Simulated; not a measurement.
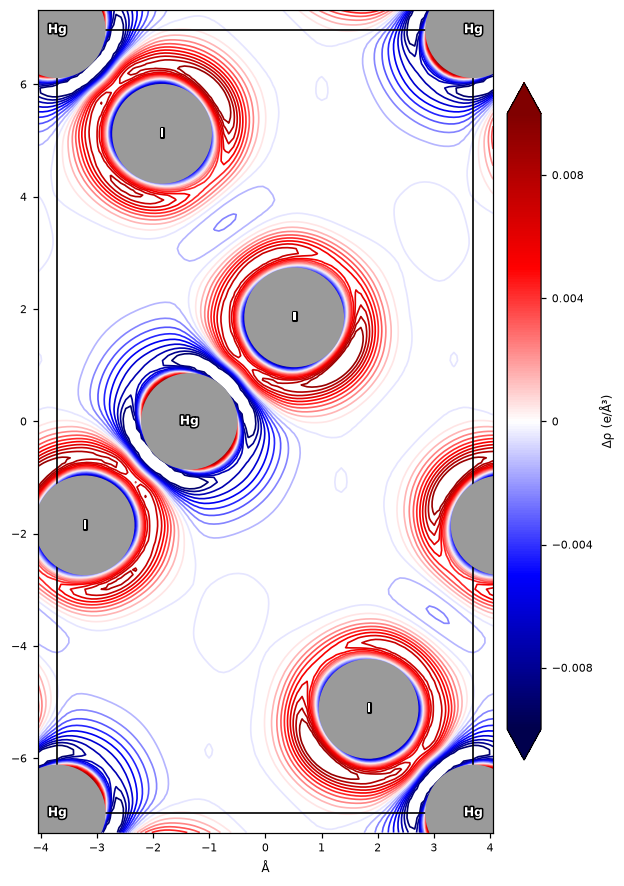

HgI₂: difference of two self-consistent densities at the same geometry, ρ(r2SCAN) − ρ(LDA), on the (100) plane of the conventional cell. Grey discs cover the cores, where the PAW densities can't be compared. Cores are masked to 0.9 Å (Hg) and 0.9 Å (I).

Space group Cmc2_1. Spin-orbit coupling, left out here, splits and shifts the levels of such heavy elements, by tenths of an eV up to several eV.

Both runs: unnamed code, scalar-relativistic, plane waves and PAW, same cutoff, k-points and PAW files (made with PBE).

> How does the change of level move the electrons?

Against LDA, and outside the masked cores, the largest gain, 0.011 e/Å³, lies 1.2 Å from an iodine nucleus, and the largest loss lies at the edge of the masked core of Hg.
- Bader charges are Hg +0.33 and I −0.16 e with LDA and Hg +0.45 and I −0.23 e with r2SCAN.
- At this volume the pressure is −1 GPa with LDA and 1 GPa with r2SCAN.
- The gap on the mesh is 1.89 eV with LDA and 2.32 eV with r2SCAN.

Run times: 100 s (r2SCAN) and 83 s (base cell), on 2 threads of Arm Neoverse N1, with other jobs on the host.
